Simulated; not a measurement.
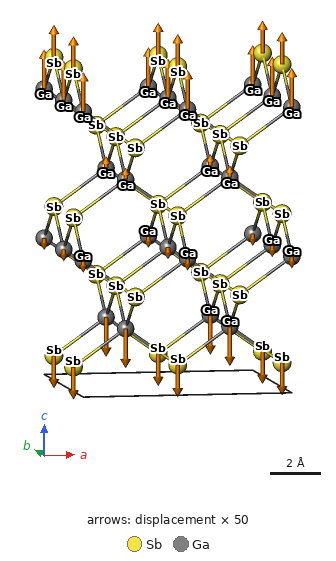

This is a relaxation of a slab of composition Ga4Sb5 (cut from the F-43m phase). The starting structure is drawn; orange arrows show the displacements, magnified 50 times.

A ball-and-stick model of the 2 × 2 repeat of the cell, outlined in the plane, without the vacuum, seen slightly off an axis.

Case: (1 0 0) slab, atoms relaxed. The slab is the (1 0 0) face of GaSb.

Theory: DFT PBEsol, scalar-relativistic, plane waves, PAW. (plane-wave cutoff 420 eV; k-point mesh 8 × 8 × 1; occupations gaussian; smearing width 0.1 eV; no spin polarisation; dipole correction; atoms relaxed in a fixed cell; force threshold 0.02 eV/Å; at most 60 steps)

**What happened in the run?**

The largest moves relative to the structure's centre, 0.033 Å, are those of Ga atoms. Largest moves by element: Ga 0.033 Å, Sb 0.027 Å. The cell stays as it was. Among the contacts that change: Ga–Sb 2.646 → 2.662 Å. After 2 geometry steps the energy has fallen by 3.7 meV per cell of the calculation. Largest force component: 0.13 eV/Å at the start, 0.0054 eV/Å at the end. Cost: 6 min on 1 thread of Arm Neoverse V1, on a shared host, peak memory 1 GiB.
